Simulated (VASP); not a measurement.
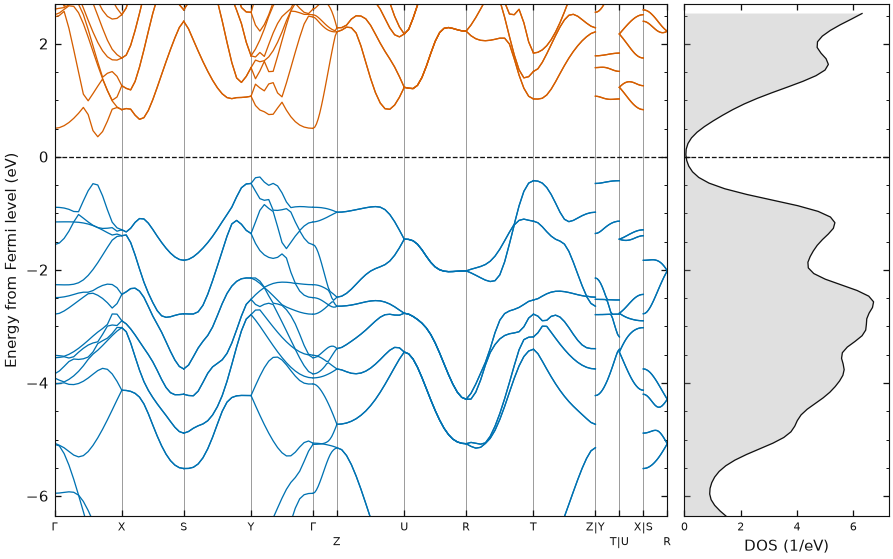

Write a caption that states what the plot shows.

Band structure and density of states of SnS, space group Pnma (No. 62), 8 atoms in the cell (a = 11.20 Å, b = 3.99 Å, c = 4.33 Å, α = 90.00°, β = 90.00°, γ = 90.00°). Computed with VASP 6.6.1: PBEsol, VASP PAW PBE potentials, release 64 (Sn_d, S), no spin polarisation, no spin-orbit coupling, 3×8×7 k mesh, 420 eV cutoff, Gaussian smearing of 0.02 eV. Energies are counted from the Fermi level, put mid-gap where there is a gap. The DOS curve is built from the levels of the k mesh with Gaussians 0.55 eV wide, which also blur the band edges; ripples of that width can come from the mesh.

The material is gapped. The gap along this path is 0.71 eV and indirect, from the valence-band top between Y and Γ to the conduction-band bottom between Γ and X; the smallest direct gap is 0.85 eV, between Γ and X. At T the top valence band lies only 0.07 eV lower. The top valence band spans 1.7 eV and the lowest conduction band 2.0 eV. The direct gaps are 3.19 eV at Z, 2.69 eV at U and 2.13 eV at X.

The PAW data sets were made with another functional. Spin-orbit coupling is left out, which matters for Sn. LDA, GGA and most meta-GGA functionals understate gaps. In reduced coordinates of the cell that was run, X is (0, 0.5, 0), S is (0, 0.5, 0.5), Y is (0, 0, 0.5), Z is (0.5, 0, 0), U is (0.5, 0.5, 0), R is (0.5, 0.5, 0.5) and T is (0.5, 0, 0.5).

Cost: the PBEsol band structure behind this (8 atoms in its input) needed 17 min of wall time on one MPI rank of Intel Xeon Platinum 8488C (Sapphire Rapids). The command was `mpirun -np 1 vasp_std > vasp.out`. The host was shared with other jobs.
